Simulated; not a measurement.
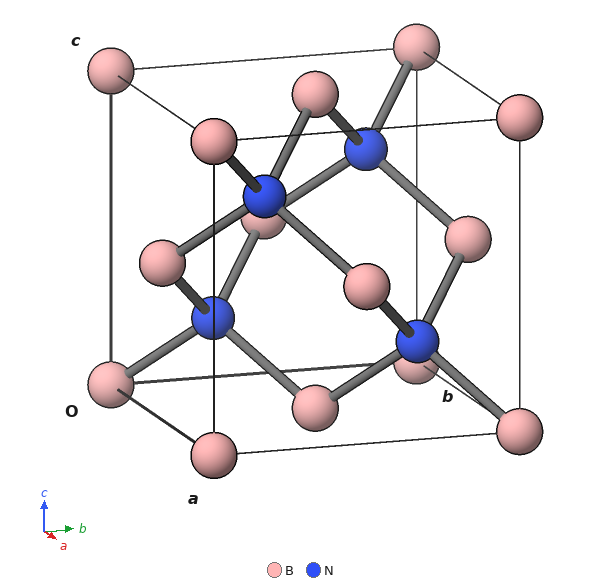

One unit cell is drawn above. Crystal: BN, coordinates from a relaxation with the program, DFT r2SCAN, scalar-relativistic, plane waves, PAW. Symmetry computed with spglib at a tolerance of 0.002 Å; standard conventional cell.

```cif
data_structure
_symmetry_space_group_name_H-M 'P 1'
_symmetry_Int_Tables_number 1
_cell_length_a 3.6097
_cell_length_b 3.6097
_cell_length_c 3.6097
_cell_angle_alpha 90.000
_cell_angle_beta 90.000
_cell_angle_gamma 90.000
_cell_volume 47.03
loop_
_atom_site_label
_atom_site_type_symbol
_atom_site_fract_x
_atom_site_fract_y
_atom_site_fract_z
_atom_site_occupancy
B1 B 0.00000 0.50000 0.50000 1
N1 N 0.75000 0.75000 0.25000 1
B2 B 0.00000 0.00000 0.00000 1
N2 N 0.75000 0.25000 0.75000 1
B3 B 0.50000 0.50000 0.00000 1
N3 N 0.25000 0.75000 0.75000 1
B4 B 0.50000 0.00000 0.50000 1
N4 N 0.25000 0.25000 0.25000 1
```

> What is its point group?

-43m (Td), order 24, cubic system: three −4 axes, four threefold axes, six mirror planes.

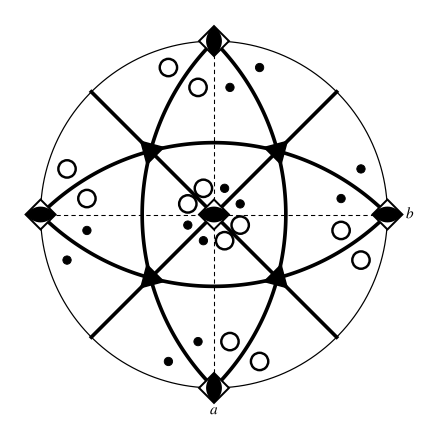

Stereographic projection: filled dots lie in the upper hemisphere, open rings in the lower; heavy lines are mirror planes (a heavy rim: a mirror in the plane of the page); lens, triangle, square and hexagon are 2-, 3-, 4- and 6-fold axes, a lens in an open square is −4, a triangle in an open hexagon −6; thin dashed diameters join the ends of axes that lie in the page; a small open circle marks inversion. The poles are one general form. The c axis points at the viewer.

> What does this class allow?

Class -43m is not centrosymmetric; not polar, but piezoelectricity is allowed; it is not chiral. Its Laue class is m-3m.
